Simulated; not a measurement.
Sn₇O₁₆: geometry relaxation (part 1 of 3)

- system: Sn₇O₁₆ (defect cell, 23 atoms in the cell)
- method: DFT PBEsol, scalar-relativistic, plane waves, PAW, no spin polarisation

The structure derives from an entry of the Crystallography Open Database. It belongs to a series of runs on one base structure; here: Sn vacancy after atom 1 has jumped, atoms relaxed.

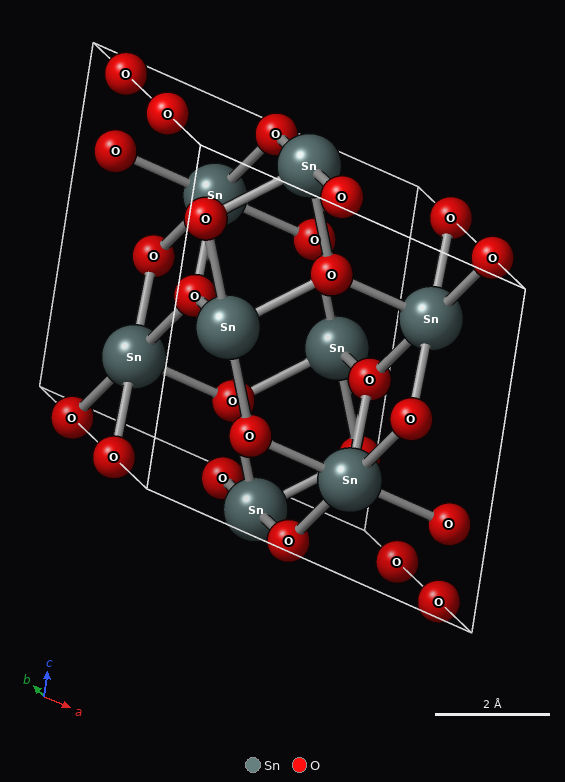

The structure as given in the input (ball-and-stick view of the cell of the calculation, seen slightly off an axis). Near neighbours in the crystal (not all of them lie inside the picture): Sn has 6 O at 2.07 Å; O has 3 Sn at 2.07 Å; O has 2 Sn at 2.07 Å.

Input:
```yaml
crystal:
  lattice:
    - [-4.7689689531, 4.7689689531, 0.0]
    - [4.7689689531, 4.7689689531, 0.0]
    - [0.0, -4.7689689531, -6.4241368598]
  atoms:
    - { symbol: Sn, position: [0.25, 0.25, 0.5] }
    - { symbol: Sn, position: [0.75, 0.75, 0.5] }
    - { symbol: Sn, position: [0.5, 0.5, 0.0] }
    - { symbol: Sn, position: [0.125, 0.625, 0.25] }
    - { symbol: Sn, position: [0.875, 0.375, 0.75] }
    - { symbol: Sn, position: [0.625, 0.125, 0.25] }
    - { symbol: Sn, position: [0.375, 0.875, 0.75] }
    - { symbol: O, position: [0.25, 0.5562765043, 0.5] }
    - { symbol: O, position: [0.0, 0.3062765043, 0.0] }
    - { symbol: O, position: [0.75, 0.0562765043, 0.5] }
    - { symbol: O, position: [0.5, 0.8062765043, 0.0] }
    - { symbol: O, position: [0.4312765043, 0.625, 0.25] }
    - { symbol: O, position: [0.1812765043, 0.375, 0.75] }
    - { symbol: O, position: [0.9312765043, 0.125, 0.25] }
    - { symbol: O, position: [0.6812765043, 0.875, 0.75] }
    - { symbol: O, position: [0.25, 0.9437234957, 0.5] }
    - { symbol: O, position: [0.0, 0.6937234957, 0.0] }
    - { symbol: O, position: [0.75, 0.4437234957, 0.5] }
    - { symbol: O, position: [0.5, 0.1937234957, 0.0] }
    - { symbol: O, position: [0.8187234957, 0.625, 0.25] }
    - { symbol: O, position: [0.5687234957, 0.375, 0.75] }
    - { symbol: O, position: [0.3187234957, 0.125, 0.25] }
    - { symbol: O, position: [0.0687234957, 0.875, 0.75] }
basis:
  ecutwfc: 420
kpoints:
  mp_grid: { grid: [4, 4, 4] }
hamiltonian:
  xc: pbesol
scf:
  occupations: { method: gaussian, width: 0.05 }
output:
  forces: true
  stress: true
  eigenvalues: true
  write_density: true
  write_potential: true
  elf: true
  volumetric_format: npy
relax:
  adjacent_minimum: "off"
  f_tol: 0.02
  max_steps: 50
```

Launch command:
```bash
dft run input.yaml --threads 4 --pin off --max-ram 9216MiB --backend cpu --events-out ev --progress --plain --runs-dir out
```

The program's output:
```
Warning: output.stress: scf.convergence.dr2_threshold = 1e-7 eV (the SCF's general default) is looser than the 2.3e-9 eV advised for a printed stress (1e-10 eV for each atom of the cell: 23). What an SCF threshold leaves in a stress goes as its square root, and in the free energy as the threshold itself, and one threshold admits the most on a small cell: of the crystals measured, under no hybrid functional and no lock of the moments, on runs that ended without the residual-converged pass, on stresses that held no estimate of that error, the worst erred by over 100 MPa in a component at 1e-7 eV an atom and by under 5 at 1e-10. Every solve of this run answers to scf.convergence.dr2_threshold, and the tensor of one is reported: a single SCF on the reported geometry and on this run's grids (its basis.xc_grid and basis.ecutrho_ratio typed), with scf.convergence.dr2_threshold at 2.3e-9 eV or tighter, prints it and tightens no other solve. Else set scf.convergence.dr2_threshold to 2.3e-9 eV or tighter. The threshold is an SCF's pass mark: one that does not reach it within its budget of iterations ends unconverged, or closes short of it on a stop that the run arms, and scf.convergence.dr2_threshold's page says what that costs each kind of run
Engine: dft, aarch64-unknown-linux-gnu
Pseudopotentials: kind: paw
Pseudopotential: Sn, paw, valence charge 14, recommended cutoff 420 eV (normal), Sn.paw
Pseudopotential: O, paw, valence charge 6, recommended cutoff 420 eV (normal), O.paw
Functional definition: PBEsol
  exchange = pbesol_x
  correlation = pbesol_c
Crystal: 23 atoms, lattice volume = 292.209 Å³
Basis set: ecut = 420 eV, 5725 PW (Γ), exchange–correlation on 96×96×108 points (8 copies of the dense FFT grid, shifted against one another)
Bands: 120, of which v1, the nominal top of the filled ones, is band 97 counted from 1 (96 counted from 0)
Symmetry: 8 space group operations
Space group: Immm (ITA 71), of the structure as read, at distance tolerance 6.6e-5 Å
k-points: 18 of 64
Non-local potential: Sn, projectors of the file, l = 0: 2, l = 1: 2, l = 2: 2, l = 3: 2
Non-local potential: O, projectors of the file, l = 0: 2, l = 1: 2, l = 2: 1
PAW form: soft (Blöchl's): semilocal exchange-correlation on the pseudo side does not see the compensation charge
PAW frozen core: Sn, regenerated for the run's functional, and the local potential with it (the file was generated under x = pbe(κ = 0.804, μ = 0.2195149727645171), c = pbe(β = 0.06672455060314922))
PAW frozen core: O, regenerated for the run's functional, and the local potential with it (the file was generated under x = pbe(κ = 0.804, μ = 0.2195149727645171), c = pbe(β = 0.06672455060314922))
PAW one-centre angular grid: Sn, 590 points (default); XC on 64 Gauss nodes
PAW one-centre angular grid: O, 110 points (default); XC on 64 Gauss nodes
Initial density: superposition of atomic densities (neutral atoms: chi_scale 0, normalization atom), corrected by the library's trained network
Initial wavefunctions: pseudopotential atomic-orbital guess
Functional: x = pbesol(κ = 0.804, μ = 0.12345679012345678), c = pbesol(β = 0.046)
SCF iter   1: F=—  HF=-50609.515512 eV  |F-HF|=—  |Δ(HF+E_count)|=         —  Δρ=1.77e-2  dr2=7.20e-1  ethr=1.77e-3  ⟨swp⟩=5.2  Hψ=8462  notcnv=0  defer=163
preconditioner: auto → LDOS  [metal: Δε(μ)=0.004 eV  Ē_g=18.354 eV  σ=0.050 eV  W_gap=0.04  n_scr=84 (ndim 8)  ℏωp=30.3 eV  f_vac=0.045  D(μ)=23.44/eV (n_scr^D=262)  β→1.0]
SCF iter   2: F=—  HF=-50609.379020 eV  |F-HF|=—  |Δ(HF+E_count)|=   1.36e-1  Δρ=1.47e-2  dr2=2.58e-1  ethr=3.71e-4  ⟨swp⟩=2.5  Hψ=3743  notcnv=0  defer=255
SCF iter   3: F=—  HF=-50609.344804 eV  |F-HF|=—  |Δ(HF+E_count)|=   3.42e-2  Δρ=6.80e-3  dr2=8.33e-2  ethr=1.33e-4  ⟨swp⟩=2.2  Hψ=3108  notcnv=0  defer=255
SCF iter   4: F=—  HF=-50609.336666 eV  |F-HF|=—  |Δ(HF+E_count)|=   8.14e-3  Δρ=2.91e-3  dr2=2.11e-2  ethr=4.29e-5  ⟨swp⟩=1.1  Hψ=1907  notcnv=0  defer=255
SCF iter   5: F=—  HF=-50609.334282 eV  |F-HF|=—  |Δ(HF+E_count)|=   2.38e-3  Δρ=1.37e-3  dr2=5.44e-3  ethr=1.09e-5  ⟨swp⟩=2.0  Hψ=2466  notcnv=0  defer=255
SCF iter   6: F=—  HF=-50609.333984 eV  |F-HF|=—  |Δ(HF+E_count)|=   2.97e-4  Δρ=7.59e-4  dr2=2.32e-3  ethr=2.80e-6  ⟨swp⟩=1.1  Hψ=2021  notcnv=0  defer=255
SCF iter   7: F=—  HF=-50609.333868 eV  |F-HF|=—  |Δ(HF+E_count)|=   1.16e-4  Δρ=4.54e-4  dr2=8.87e-4  ethr=1.20e-6  ⟨swp⟩=1.0  Hψ=1917  notcnv=0  defer=255
SCF iter   8: F=—  HF=-50609.333776 eV  |F-HF|=—  |Δ(HF+E_count)|=   9.24e-5  Δρ=2.46e-4  dr2=2.33e-4  ethr=4.57e-7  ⟨swp⟩=1.3  Hψ=1950  notcnv=0  defer=255
SCF iter   9: F=—  HF=-50609.333758 eV  |F-HF|=—  |Δ(HF+E_count)|=   1.76e-5  Δρ=1.42e-4  dr2=6.75e-5  ethr=1.20e-7  ⟨swp⟩=1.9  Hψ=2018  notcnv=0  defer=255
SCF iter  10: F=—  HF=-50609.333757 eV  |F-HF|=—  |Δ(HF+E_count)|=   1.24e-6  Δρ=7.82e-5  dr2=2.29e-5  ethr=3.48e-8  ⟨swp⟩=1.2  Hψ=1989  notcnv=0  defer=255
SCF iter  11: F=-50609.333755 eV  HF=-50609.333757 eV  |F-HF|=1.60e-6  |Δ(HF+E_count)|=   4.54e-7  Δρ=2.02e-5  dr2=1.88e-6  ethr=5.15e-9  ⟨swp⟩=20.1  Hψ=20284  notcnv=0
SCF 1 converged in 11 iterations: F = -50609.333755 eV  dr2 = 1.88e-6
  Residual-converged pass: ⟨swp⟩=1.1  Hψ=2233  notcnv=0  max |occ|·‖R‖ = 7.0e-9 eV (tolerance 1.0e-8 eV)  dr2=1.88e-6  dr2_onsite=5.78e-8  max |Δocc| = 9.1e-11
  greatest PAW one-centre occupation: 0.996 electrons in one spin orbital (limit 2), on the Sn atom at site 4 (counted from 0), in its partial waves of l = 2
relax step   1: F+E_penalty+E_count = -50609.33375517 eV  Δ(F+E_penalty+E_count) = +0.000e0 eV  max|allowed force component| = 1.324e0 eV/Å  Δτ_max = 0.0000 Å  (11 SCF iters, dr2 threshold 1.00e-5 eV, accepted)
Initial density: handed on by an earlier stage of this run
Initial wavefunctions: those handed on with the density
iter 1 solved again at ethr=7.83e-4 eV; its pass at ethr=3.10e-3 eV (dr2=1.52e0 eV) is discarded
SCF iter   1: F=—  HF=-50609.658350 eV  |F-HF|=—  |Δ(HF+E_count)|=         —  Δρ=2.07e-2  dr2=1.52e0  ethr=7.83e-4  ⟨swp⟩=1.0  Hψ=6412  notcnv=0  defer=258
preconditioner: auto → LDOS  [metal: Δε(μ)=0.011 eV  Ē_g=18.482 eV  σ=0.050 eV  W_gap=0.12  n_scr=84 (ndim 8)  ℏωp=30.3 eV  f_vac=0.043  D(μ)=20.67/eV (n_scr^D=234)  β→1.0]
SCF iter   2: F=—  HF=-50609.614798 eV  |F-HF|=—  |Δ(HF+E_count)|=   4.36e-2  Δρ=2.07e-2  dr2=8.91e-1  ethr=7.83e-4  ⟨swp⟩=2.0  Hψ=2024  notcnv=0  defer=258
SCF iter   3: F=—  HF=-50609.571263 eV  |F-HF|=—  |Δ(HF+E_count)|=   4.35e-2  Δρ=6.54e-3  dr2=1.84e-1  ethr=4.59e-4  ⟨swp⟩=1.0  Hψ=1898  notcnv=0  defer=258
SCF iter   4: F=—  HF=-50609.564363 eV  |F-HF|=—  |Δ(HF+E_count)|=   6.90e-3  Δρ=4.39e-3  dr2=7.99e-2  ethr=9.50e-5  ⟨swp⟩=1.0  Hψ=1966  notcnv=0  defer=258
SCF iter   5: F=—  HF=-50609.558888 eV  |F-HF|=—  |Δ(HF+E_count)|=   5.47e-3  Δρ=1.76e-3  dr2=1.31e-2  ethr=4.12e-5  ⟨swp⟩=1.2  Hψ=2081  notcnv=0  defer=260
SCF iter   6: F=—  HF=-50609.558191 eV  |F-HF|=—  |Δ(HF+E_count)|=   6.98e-4  Δρ=5.10e-4  dr2=8.13e-4  ethr=6.74e-6  ⟨swp⟩=1.3  Hψ=2120  notcnv=0  defer=260
SCF iter   7: F=—  HF=-50609.558322 eV  |F-HF|=—  |Δ(HF+E_count)|=   1.32e-4  Δρ=2.25e-4  dr2=1.54e-4  ethr=4.19e-7  ⟨swp⟩=2.0  Hψ=2296  notcnv=0  defer=260
SCF iter   8: F=—  HF=-50609.558320 eV  |F-HF|=—  |Δ(HF+E_count)|=   1.90e-6  Δρ=1.42e-4  dr2=7.60e-5  ethr=5.15e-8  ⟨swp⟩=19.6  Hψ=20500  notcnv=0
SCF iter   9: F=-50609.558302 eV  HF=-50609.558316 eV  |F-HF|=1.40e-5  |Δ(HF+E_count)|=   4.53e-6  Δρ=6.77e-5  dr2=1.63e-5  ethr=3.92e-8  ⟨swp⟩=12.4  Hψ=17423  notcnv=0
SCF 2 converged in 9 iterations: F = -50609.558302 eV  dr2 = 1.63e-5
  Residual-converged pass: ⟨swp⟩=1.0  Hψ=2232  notcnv=0  max |occ|·‖R‖ = 7.0e-9 eV (tolerance 1.0e-8 eV)  dr2=1.63e-5  dr2_onsite=5.61e-7  max |Δocc| = 9.2e-11
  greatest PAW one-centre occupation: 0.997 electrons in one spin orbital (limit 2), on the Sn atom at site 4 (counted from 0), in its partial waves of l = 2
relax step   2: F+E_penalty+E_count = -50609.55830176 eV  Δ(F+E_penalty+E_count) = -2.245e-1 eV  max|allowed force component| = 5.981e-1 eV/Å  Δτ_max = 0.0538 Å  (9 SCF iters, dr2 threshold 1.00e-4 eV, accepted)
iter 1 solved again at ethr=5.44e-4 eV; its pass at ethr=3.10e-3 eV (dr2=1.05e0 eV) is discarded
SCF iter   1: F=—  HF=-50609.657477 eV  |F-HF|=—  |Δ(HF+E_count)|=         —  Δρ=1.65e-2  dr2=1.07e0  ethr=5.44e-4  ⟨swp⟩=1.0  Hψ=5613  notcnv=0  defer=253
preconditioner: auto → LDOS  [metal: Δε(μ)=0.008 eV  Ē_g=18.530 eV  σ=0.050 eV  W_gap=0.09  n_scr=84 (ndim 8)  ℏωp=30.3 eV  f_vac=0.048  D(μ)=20.99/eV (n_scr^D=234)  β→1.0]
SCF iter   2: F=—  HF=-50609.621799 eV  |F-HF|=—  |Δ(HF+E_count)|=   3.57e-2  Δρ=1.34e-2  dr2=3.51e-1  ethr=5.44e-4  ⟨swp⟩=2.0  Hψ=2037  notcnv=0  defer=253
SCF iter   3: F=—  HF=-50609.606783 eV  |F-HF|=—  |Δ(HF+E_count)|=   1.50e-2  Δρ=4.05e-3  dr2=6.55e-2  ethr=1.81e-4  ⟨swp⟩=1.0  Hψ=1906  notcnv=0  defer=253
SCF iter   4: F=—  HF=-50609.605573 eV  |F-HF|=—  |Δ(HF+E_count)|=   1.21e-3  Δρ=2.85e-3  dr2=3.43e-2  ethr=3.38e-5  ⟨swp⟩=1.0  Hψ=1906  notcnv=0  defer=253
SCF iter   5: F=—  HF=-50609.603561 eV  |F-HF|=—  |Δ(HF+E_count)|=   2.01e-3  Δρ=1.41e-3  dr2=8.54e-3  ethr=1.77e-5  ⟨swp⟩=1.0  Hψ=1906  notcnv=0  defer=253
SCF iter   6: F=—  HF=-50609.602875 eV  |F-HF|=—  |Δ(HF+E_count)|=   6.86e-4  Δρ=3.90e-4  dr2=4.70e-4  ethr=4.40e-6  ⟨swp⟩=1.2  Hψ=1910  notcnv=0  defer=253
SCF iter   7: F=—  HF=-50609.603018 eV  |F-HF|=—  |Δ(HF+E_count)|=   1.43e-4  Δρ=1.06e-4  dr2=3.28e-5  ethr=2.42e-7  ⟨swp⟩=1.9  Hψ=2521  notcnv=0  defer=253
SCF iter   8: F=-50609.603010 eV  HF=-50609.603022 eV  |F-HF|=1.21e-5  |Δ(HF+E_count)|=   3.94e-6  Δρ=6.01e-5  dr2=1.37e-5  ethr=1.15e-8  ⟨swp⟩=20.7  Hψ=22314  notcnv=0
SCF 3 converged in 8 iterations: F = -50609.603010 eV  dr2 = 1.37e-5
relax step   3: F+E_penalty+E_count = -50609.60300974 eV  Δ(F+E_penalty+E_count) = -4.471e-2 eV  max|allowed force component| = 1.625e-1 eV/Å  Δτ_max = 0.0509 Å  (8 SCF iters, dr2 threshold 2.24e-5 eV, accepted)
SCF iter   1: F=—  HF=-50609.610236 eV  |F-HF|=—  |Δ(HF+E_count)|=         —  Δρ=3.60e-3  dr2=5.16e-2  ethr=4.61e-4  ⟨swp⟩=2.3  Hψ=3406  notcnv=0  defer=253
preconditioner: auto → LDOS  [metal: Δε(μ)=0.023 eV  Ē_g=18.544 eV  σ=0.050 eV  W_gap=0.24  n_scr=84 (ndim 8)  ℏωp=30.3 eV  f_vac=0.048  D(μ)=22.25/eV (n_scr^D=250)  β→1.0]
SCF iter   2: F=—  HF=-50609.607910 eV  |F-HF|=—  |Δ(HF+E_count)|=   2.33e-3  Δρ=2.61e-3  dr2=9.64e-3  ethr=2.66e-5  ⟨swp⟩=2.0  Hψ=3273  notcnv=0  defer=253
SCF iter   3: F=—  HF=-50609.606644 eV  |F-HF|=—  |Δ(HF+E_count)|=   1.27e-3  Δρ=9.78e-4  dr2=2.75e-3  ethr=4.97e-6  ⟨swp⟩=2.0  Hψ=2493  notcnv=0  defer=253
SCF iter   4: F=—  HF=-50609.606606 eV  |F-HF|=—  |Δ(HF+E_count)|=   3.79e-5  Δρ=4.18e-4  dr2=7.39e-4  ethr=1.42e-6  ⟨swp⟩=1.0  Hψ=1907  notcnv=0  defer=253
SCF iter   5: F=—  HF=-50609.606444 eV  |F-HF|=—  |Δ(HF+E_count)|=   1.63e-4  Δρ=2.11e-4  dr2=1.61e-4  ethr=3.81e-7  ⟨swp⟩=1.0  Hψ=1907  notcnv=0  defer=253
SCF iter   6: F=—  HF=-50609.606440 eV  |F-HF|=—  |Δ(HF+E_count)|=   3.87e-6  Δρ=7.43e-5  dr2=2.01e-5  ethr=8.32e-8  ⟨swp⟩=1.0  Hψ=1907  notcnv=0  defer=253
SCF iter   7: F=—  HF=-50609.606438 eV  |F-HF|=—  |Δ(HF+E_count)|=   1.60e-6  Δρ=2.85e-5  dr2=2.71e-6  ethr=1.04e-8  ⟨swp⟩=1.8  Hψ=2068  notcnv=0  defer=253
SCF iter   8: F=-50609.606437 eV  HF=-50609.606438 eV  |F-HF|=6.85e-7  |Δ(HF+E_count)|=   1.20e-7  Δρ=1.44e-5  dr2=7.85e-7  ethr=1.01e-9  ⟨swp⟩=18.3  Hψ=17347  notcnv=0
SCF 4 converged in 8 iterations: F = -50609.606437 eV  dr2 = 7.85e-7
relax step   4: F+E_penalty+E_count = -50609.60643748 eV  Δ(F+E_penalty+E_count) = -3.428e-3 eV  max|allowed force component| = 6.190e-2 eV/Å  Δτ_max = 0.0132 Å  (8 SCF iters, dr2 threshold 1.95e-6 eV, accepted)
SCF iter   1: F=—  HF=-50609.607580 eV  |F-HF|=—  |Δ(HF+E_count)|=         —  Δρ=1.31e-3  dr2=7.09e-3  ethr=2.21e-5  ⟨swp⟩=2.0  Hψ=3788  notcnv=0  defer=252
preconditioner: auto → LDOS  [metal: Δε(μ)=0.003 eV  Ē_g=18.522 eV  σ=0.050 eV  W_gap=0.04  n_scr=84 (ndim 8)  ℏωp=30.3 eV  f_vac=0.048  D(μ)=23.21/eV (n_scr^D=262)  β→1.0]
SCF iter   2: F=—  HF=-50609.607315 eV  |F-HF|=—  |Δ(HF+E_count)|=   2.65e-4  Δρ=6.82e-4  dr2=5.93e-4  ethr=3.66e-6  ⟨swp⟩=1.9  Hψ=2596  notcnv=0  defer=250
SCF iter   3: F=—  HF=-50609.607267 eV  |F-HF|=—  |Δ(HF+E_count)|=   4.74e-5  Δρ=4.88e-4  dr2=6.98e-4  ethr=3.06e-7  ⟨swp⟩=2.1  Hψ=2794  notcnv=0  defer=250
SCF iter   4: F=—  HF=-50609.607244 eV  |F-HF|=—  |Δ(HF+E_count)|=   2.34e-5  Δρ=1.65e-4  dr2=8.47e-5  ethr=3.06e-7  ⟨swp⟩=1.0  Hψ=1908  notcnv=0  defer=250
SCF iter   5: F=—  HF=-50609.607088 eV  |F-HF|=—  |Δ(HF+E_count)|=   1.56e-4  Δρ=8.85e-5  dr2=2.36e-5  ethr=4.36e-8  ⟨swp⟩=1.0  Hψ=1908  notcnv=0  defer=250
SCF iter   6: F=—  HF=-50609.607086 eV  |F-HF|=—  |Δ(HF+E_count)|=   1.97e-6  Δρ=3.90e-5  dr2=5.37e-6  ethr=1.22e-8  ⟨swp⟩=1.1  Hψ=1910  notcnv=0  defer=250
SCF iter   7: F=—  HF=-50609.607085 eV  |F-HF|=—  |Δ(HF+E_count)|=   4.03e-7  Δρ=1.35e-5  dr2=5.62e-7  ethr=2.77e-9  ⟨swp⟩=2.0  Hψ=2219  notcnv=0  defer=250
SCF iter   8: F=-50609.607086 eV  HF=-50609.607086 eV  |F-HF|=8.87e-9  |Δ(HF+E_count)|=   6.07e-8  Δρ=3.38e-6  dr2=1.89e-8  ethr=5.15e-11  ⟨swp⟩=15.0  Hψ=16933  notcnv=0
SCF 5 converged in 8 iterations: F = -50609.607086 eV  dr2 = 1.89e-8
relax step   5: F+E_penalty+E_count = -50609.60708554 eV  Δ(F+E_penalty+E_count) = -6.481e-4 eV  max|allowed force component| = 2.899e-3 eV/Å  Δτ_max = 0.0036 Å  (8 SCF iters, accepted)
```

Run time: the PBEsol relaxation behind this (23 atoms in its input) took 1.8 min of wall time on 4 threads of Arm Neoverse V1, with a peak memory of 1.3 GiB. The host was shared, and the program was a development build.
